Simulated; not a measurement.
A series of calculations on Si

### Relaxation

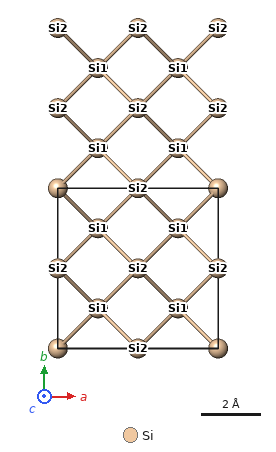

Starting structure of a crystal of Si (set up in Fd-3m). Style: ball-and-stick. Shown: the conventional cell (4 times the calculation's cell), repeated 1 × 2 × 1 with one cell outlined, along the c axis. Lengths and directions refer to the drawn axes.

These are results of DFT LDA, scalar-relativistic, plane waves, PAW, not measurements.

Input file:
```yaml
crystal:
  lattice:
    - [0.0, 2.72185119, 2.72185119]
    - [2.72185119, 0.0, 2.72185119]
    - [2.72185119, 2.72185119, 0.0]
  atoms:
    - { symbol: Si, position: [0.75, 0.75, 0.75] }
    - { symbol: Si, position: [0.5, 0.5, 0.5] }
basis:
  ecutwfc: 420
kpoints:
  mp_grid: { grid: [8, 8, 8] }
hamiltonian:
  xc: lda
scf:
  occupations: { method: gaussian, width: 0.02 }
output:
  forces: true
  stress: true
  eigenvalues: true
  write_density: true
  write_potential: true
  elf: true
  volumetric_format: npy
relax:
  adjacent_minimum: "off"
  f_tol: 0.005
  max_steps: 80
  cell: { stress_tol: 0.05 }
```

Launched with:
```bash
dft run input.yaml --threads 8 --pin off --max-ram 20480MiB --backend cpu --events-out ev --progress --plain --runs-dir out
```

### Predict the outcome.

After 2 accepted moves (3 points after the start) the energy has fallen by 6.2 meV per cell of the calculation. All forces vanish by symmetry, so only the cell relaxes. The pressure goes from −2.11 to 0.01 GPa. At 1 point the geometry stayed and the basis and grid were re-selected for the new cell (energy shift of 0.2 meV per cell of the calculation at most each time). The atoms keep their places relative to the cell (all moves are under 0.005 Å). The volume changes by −2.3 %, with a = b = c 5.444 → 5.402 Å (−0.8 %). Near-neighbour distances that change, for instance: Si1–Si2 2.357 → 2.339 Å. The space group stays Fd-3m (No. 227). Cost: 0.64 s on 8 threads of Arm Neoverse V2 (shared host), peak memory 0.3 GiB.

### Relaxation

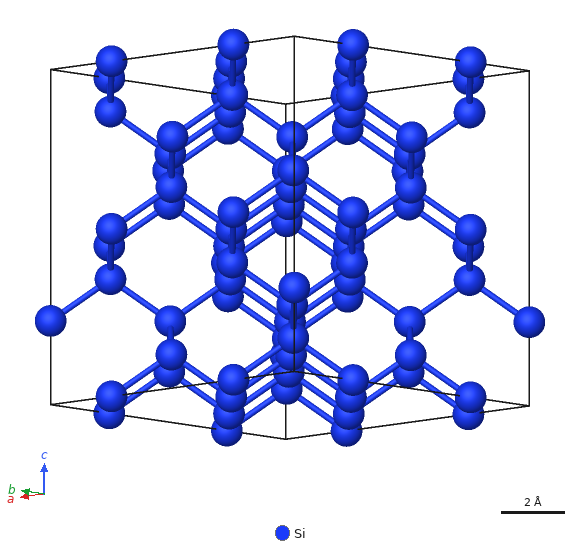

This is the input geometry for a relaxation of a defect cell of composition Si. The picture is a ball-and-stick view of the conventional cell (4 times the calculation's cell), seen from a free direction. Lengths and directions refer to the drawn axes.

Case: Si on a Si site beside a Si vacancy, charge +0, atoms relaxed.

Method: DFT PBEsol, scalar-relativistic, plane waves, PAW.

The input:
```yaml
crystal:
  lattice:
    - [0.0, 5.4338342766, -5.4338342766]
    - [5.4338342766, 5.4338342766, 0.0]
    - [5.4338342766, 0.0, -5.4338342766]
  atoms:
    - { symbol: Si, position: [0.125, 0.125, 0.125] }
    - { symbol: Si, position: [0.125, 0.625, 0.125] }
    - { symbol: Si, position: [0.625, 0.125, 0.125] }
    - { symbol: Si, position: [0.625, 0.625, 0.125] }
    - { symbol: Si, position: [0.125, 0.125, 0.625] }
    - { symbol: Si, position: [0.125, 0.625, 0.625] }
    - { symbol: Si, position: [0.625, 0.125, 0.625] }
    - { symbol: Si, position: [0.625, 0.625, 0.625] }
    - { symbol: Si, position: [0.25, 0.25, 0.25] }
    - { symbol: Si, position: [0.75, 0.75, 0.25] }
    - { symbol: Si, position: [0.75, 0.25, 0.25] }
    - { symbol: Si, position: [0.25, 0.75, 0.75] }
    - { symbol: Si, position: [0.25, 0.25, 0.75] }
    - { symbol: Si, position: [0.75, 0.75, 0.75] }
    - { symbol: Si, position: [0.75, 0.25, 0.75] }
basis:
  ecutwfc: 420
  xc_grid: 2
kpoints:
  mp_grid: { grid: [3, 3, 3], shift: [0.0, 0.0, 0.0] }
hamiltonian:
  xc: pbesol
scf:
  occupations: { method: gaussian, width: 0.02 }
output:
  forces: true
  stress: false
  eigenvalues: true
  write_density: true
  write_potential: true
  elf: true
  volumetric_format: npy
relax:
  adjacent_minimum: "off"
  f_tol: 0.02
  max_steps: 60
```

Run as
```bash
dft run input.yaml --threads 4 --pin off --max-ram 10240MiB --backend cpu --events-out ev --progress --plain --runs-dir out
```

Where does the relaxation end?

The energy falls by 14.5 meV per cell of the calculation in 2 geometry steps. Largest force component: 0.11 eV/Å at the start, 0.008 eV/Å at the end. The largest moves, 0.039 Å, are those of Si1, Si2, Si4 and Si6. Si1 goes along [−1 −1 −1]. The lattice vectors keep their values. Near-neighbour distances that change, for instance: Si1–Si11 2.353 → 2.367 Å.

Limits of the set-up: the periodic images lie only 7.7 Å apart, so the values are limited by the cell's size.

### Path

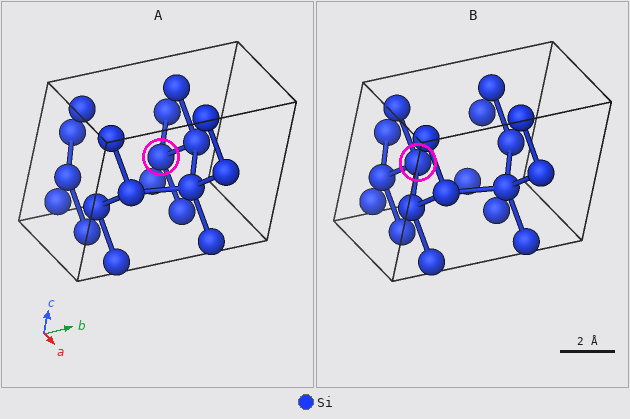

The two relaxed end points of a path for a defect cell of composition Si (15 atoms in the cell). The picture is a ball-and-stick view of the reduced simulation cell (origin moved), seen slightly off an axis. The moving atom is ringed, with any periodic copies. Lengths and directions refer to the drawn axes. Bonds to atoms that aren't drawn are left out.

The calculation used an electronic-structure code, DFT PBEsol, scalar-relativistic, plane waves, PAW.

The input:
```yaml
crystal:
  lattice:
    - [0.0, 5.4338342766, -5.4338342766]
    - [5.4338342766, 5.4338342766, 0.0]
    - [5.4338342766, 0.0, -5.4338342766]
  atoms:
    - { symbol: Si, position: [0.1270582421, 0.1188252737, 0.1270582421] }
    - { symbol: Si, position: [0.1270582421, 0.6270582421, 0.1270582421] }
    - { symbol: Si, position: [0.6249354677, 0.1249354677, 0.125193597] }
    - { symbol: Si, position: [0.6188252737, 0.6270582421, 0.1270582421] }
    - { symbol: Si, position: [0.125193597, 0.1249354677, 0.6249354677] }
    - { symbol: Si, position: [0.1270582421, 0.6270582421, 0.6188252737] }
    - { symbol: Si, position: [0.6249354677, 0.1249354677, 0.6249354677] }
    - { symbol: Si, position: [0.6249354677, 0.625193597, 0.6249354677] }
    - { symbol: Si, position: [0.2501288271, 0.2498711729, 0.2501288271] }
    - { symbol: Si, position: [0.7498711729, 0.7501288271, 0.2501288271] }
    - { symbol: Si, position: [0.7498711729, 0.2498711729, 0.2501288271] }
    - { symbol: Si, position: [0.2501288271, 0.7501288271, 0.7498711729] }
    - { symbol: Si, position: [0.2501288271, 0.2498711729, 0.7498711729] }
    - { symbol: Si, position: [0.7498711729, 0.7501288271, 0.7498711729] }
    - { symbol: Si, position: [0.75, 0.25, 0.75] }
basis:
  ecutwfc: 420
  xc_grid: 2
kpoints:
  mp_grid: { grid: [3, 3, 3], shift: [0.0, 0.0, 0.0] }
hamiltonian:
  xc: pbesol
scf:
  occupations: { method: gaussian, width: 0.02 }
output:
  forces: true
neb:
  images: 3
  f_tol: 0.05
  max_iterations: 70
  order_check: false
  final_atoms:
    - { symbol: Si, position: [0.247941822, -0.243825466, 0.247941822] }
    - { symbol: Si, position: [0.1248712257, 0.6251287743, 0.1248712257] }
    - { symbol: Si, position: [0.6251287743, 0.1248712257, 0.1248712257] }
    - { symbol: Si, position: [0.6251287743, 0.6251287743, 0.1248712257] }
    - { symbol: Si, position: [0.1248712257, 0.1248712257, 0.6251287743] }
    - { symbol: Si, position: [0.1248712257, 0.6251287743, 0.6251287743] }
    - { symbol: Si, position: [0.6251287743, 0.1248712257, 0.6251287743] }
    - { symbol: Si, position: [0.625, 0.625, 0.625] }
    - { symbol: Si, position: [0.247941822, 0.247941822, 0.247941822] }
    - { symbol: Si, position: [0.7500644907, 0.7500644907, 0.2498065279] }
    - { symbol: Si, position: [0.756174534, 0.247941822, 0.247941822] }
    - { symbol: Si, position: [0.2498065279, 0.7500644907, 0.7500644907] }
    - { symbol: Si, position: [0.247941822, 0.247941822, 0.756174534] }
    - { symbol: Si, position: [0.7500644907, 0.7500644907, 0.7500644907] }
    - { symbol: Si, position: [0.7500644907, 0.2498065279, 0.7500644907] }
```

Command:
```bash
dft run input.yaml --threads 4 --pin off --max-ram 10240MiB --backend cpu --events-out ev --progress --plain --runs-dir out
```

### What barrier does the band find between them, and by what path?

The two ends have the same energy, and the highest point, image 2, lies 0.66 eV above the start. A Si atom travels furthest, 2.28 Å from end to end, along [1 −3 1], on a straight line. At the highest image its nearest neighbour (Si) is 2.83 Å away, against 2.37 Å at the start, and the surrounding atoms stand up to 0.11 Å off the mean of their end positions. Breaking: 3 Si–Si (2.37 → 3.78 Å). Forming: 3 Si–Si (3.78 → 2.37 Å). The band converged in 7 iterations. The largest component of the band force went from 0.56 to 0.0051 eV/Å. The climbing image converged on the top of the path. Its curvatures weren't checked.

Energies of the converged images:

```
image  path (Å)  E (eV)
    0      0.00   0.000
    1      0.64   0.161
    2      1.28   0.661
    3      1.92   0.161
    4      2.56   0.000
```

The geometry at the top of the path:

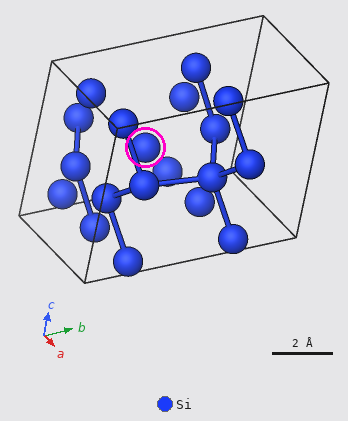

Limits of the set-up: the periodic images lie only 7.7 Å apart, so the values are limited by the cell's size.

The run took 2.2 min on 4 threads of Arm Neoverse V2 (shared host), peak memory 1.1 GiB.
